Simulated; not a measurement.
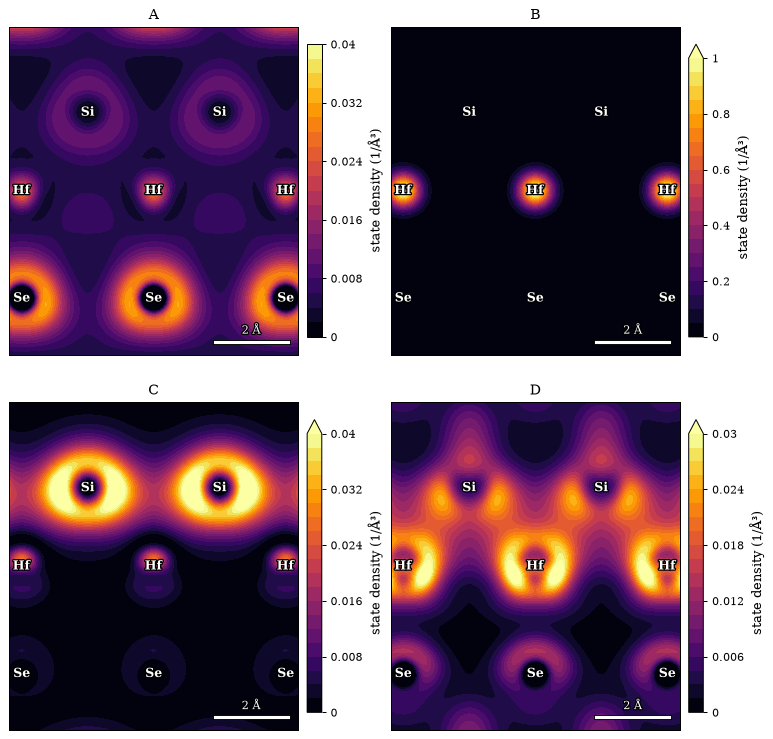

HfSiSe: densities of the states in four energy windows, on the (010) plane of the conventional cell.

Space group P4/nmm; not relaxed (largest force 0.6 eV/Å); the calculation finds a residual pressure of about −2 GPa at this fixed cell.

Computed with DFT r2SCAN, scalar-relativistic, plane waves, PAW.

In a PAW calculation such maps are meaningful between the atoms, not at the nuclei.

Q: The windows, about the Fermi level, are −13.23 to −13.09 eV, −12.3 to −8.2 eV, −8.2 to −4.1 eV and −1.2 to 0.0 eV. Which panel shows which?

A: Panel A: −8.2 to −4.1 eV, the middle third of the occupied valence band, mainly Se 4p (50 %), Hf 5d (15 %) and Si 3p (15 %).
Panel B: −13.23 to −13.09 eV, a separate group of bands (semicore or deep states), mainly Hf 4f (over 95 %).
Panel C: −12.3 to −8.2 eV, the lower third of the occupied valence band, mainly Si 3s (50 %), Si 3p (25 %) and Hf 5d (10 %).
Panel D: −1.2 to 0.0 eV, the filled states just under the Fermi level, mainly Hf 5d (50 %), Si 3p (30 %) and Se 4p (10 %).
The characters are Löwdin shares on a minimal set of atomic orbitals.

The run took 10 s on 2 threads of Intel(R) Xeon(R) 6975P-C (Granite Rapids), on a shared host, peak memory 0.79 GiB.
